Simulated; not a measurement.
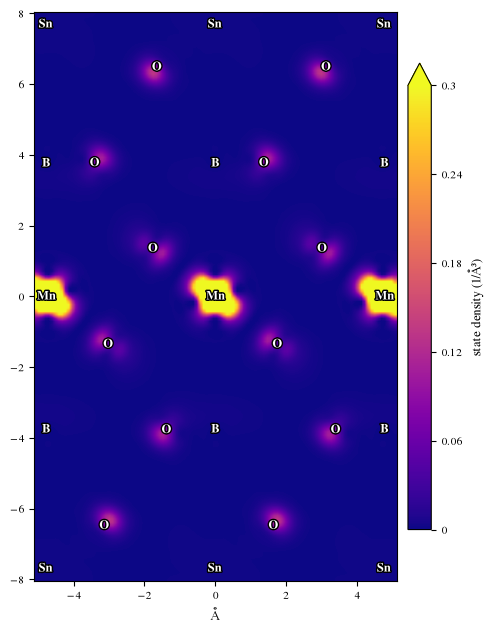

MnSnB2O6. Density of the Kohn–Sham states from −0.6 to 0.0 eV about the valence-band maximum (the top of the valence band), scaled to one electron a cell: a map on the (010) plane of the conventional cell.

Space group R-3; spin-polarised. Net moment 5.0 μB in the 10-atom cell of the calculation; other magnetic orders weren't tried.

Computed with an electronic-structure code, DFT r2SCAN, scalar-relativistic, plane waves, PAW.

In a PAW calculation such maps are meaningful between the atoms, not at the nuclei.

**Which atoms and orbitals make up these states?**

Projected on a minimal set of atomic orbitals (Löwdin), they are Mn 3d (65 %) and O 2p (30 %).
In space (atomic cells sized by Bader volumes) the density divides as Mn about 70 %, O about 30 %, Sn little and B little.
It nearly vanishes midway along the shortest O–Sn contact.
Its net spin polarisation is +100 % (up less down).
Little of the density lies between the atoms' surroundings.

Run time: 48 s on 2 threads of Intel(R) Xeon(R) Processor @ 2.50GHz (Skylake/Cascade Lake), on a shared host, peak memory 0.89 GiB.
